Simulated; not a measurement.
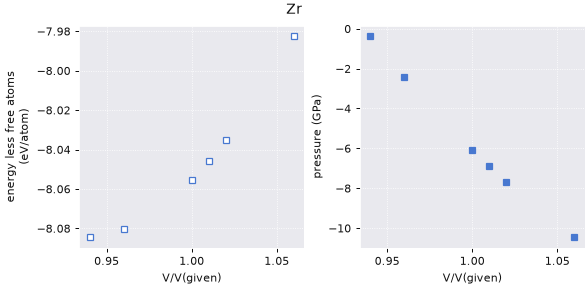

The picture above shows the energy less free atoms and pressure against V/V(given) for Zr, space group P6_3/mmc (No. 194).

Cell as given: a = 3.232 Å, b = 3.232 Å, c = 5.147 Å, α = 90.00°, β = 90.00°, γ = 120.00°; 2 atoms.

How it was computed, with an electronic-structure code: periodic Kohn-Sham DFT of a crystal at fixed atoms, scaled to the stated factor times the given cell; pressure positive in compression, energy less spherical unpolarised free atoms. Level: LDA.

```tsv
setting	value
method	all-electron LAPW
relativity	scalar
k mesh	13×13×7
occupations	Fermi–Dirac
smearing width	0.03 eV
basis error target	0.25 (meV/atom)
nucleus	Gaussian
```

V(given) is 23.28 Å³/atom.

The points at V/V(given) 0.98, 0.99 and 1.04 are left out of the plot. What values does the calculation give there?

| V/V(given) | energy less free atoms (eV/atom) | pressure (GPa) |
| --- | --- | --- |
| 0.98 | −8.0706 | −4.3 |
| 0.99 | −8.0636 | −5.2 |
| 1.04 | −8.0108 | −9.1 |

Caveats: the volumes run don't bracket the minimum of the energy, so any equilibrium value is extrapolated; the atomic fractions, and in a volume scan the shape, are frozen while scaling, which makes layered, chain and framework solids too stiff.

Run times: 9 timed runs behind this (inputs of 2 atoms) needed 25 to 38 s of wall time each (median 30 s), on one thread of Arm Neoverse V1. Launch command: `dft run input.yaml --threads 1 --pin off --max-ram 3072MiB --backend cpu --events-out ev --progress --plain --runs-dir out`. The hosts were shared, so the times are rough. The program was a development build.
